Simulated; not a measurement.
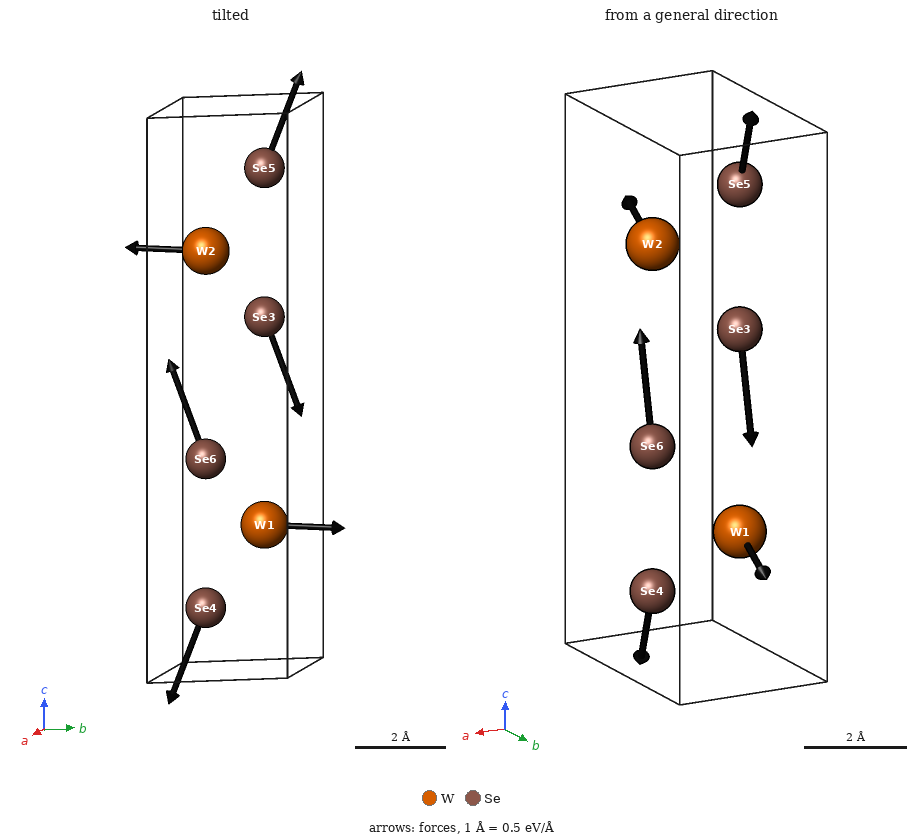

We look at a spheres-only model of the crystal slightly off an axis and from a general direction. The edges of the simulation cell are marked. The arrows are the computed forces on the atoms.

System: WSe2. Method used: DFT PBE+D3(BJ), scalar-relativistic, plane waves, PAW. It ran with E_cut = 420 eV, k-grid 12×12×2, Gaussian smearing of 0.05 eV, no spin polarisation.

Would an optimiser stop at this geometry?

No. The atoms still feel forces of up to about 0.99 eV/Å, far above a usual threshold of 0.01 to 0.03 eV/Å.

Where is the maximum force, and how large is it?

All Se atoms, about 0.99 eV/Å.

How do the mean forces compare between the elements?

Mean magnitudes: about W 0.69 eV/Å, Se 0.99 eV/Å.

It goes back to a structure as deposited in the Crystallography Open Database. The cell was then strained or its atoms displaced on purpose. It was run through an electronic-structure code as a DFT input.

The PBE+D3(BJ) single point behind this (6 atoms in its input) took 30 s of wall time on one thread of Arm Neoverse V1, with a peak memory of 0.62 GiB. The host was shared, so the time is rough. The program was a development build.
